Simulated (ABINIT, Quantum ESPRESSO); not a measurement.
Misses of the computed electronic dielectric constant against measured values for 11 crystals, in order of the measured value (1.93 to 32.80). Calculated with ABINIT, Quantum ESPRESSO for static lattices; spin-orbit coupling is off unless named.

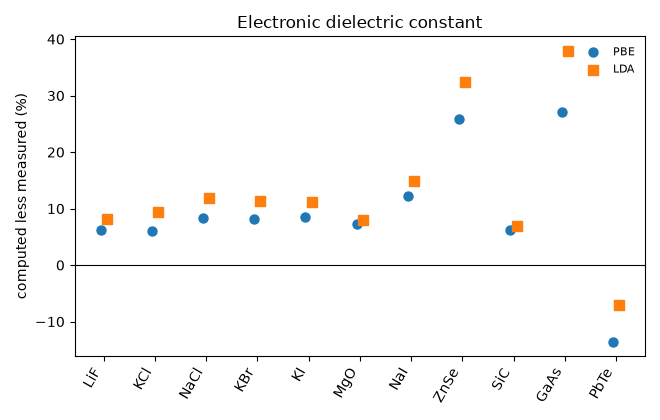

**Which level lies closest to the measurements, and where is the worst miss?**

PBE lies closest. Mean absolute errors: PBE 11.8, LDA 14.5 %; mean signed errors: PBE +9.3, LDA +13.2. The worst miss is LDA on GaAs (+37.9). Measured values are compiled from printed reference works.

Quantum ESPRESSO was version 7.5.
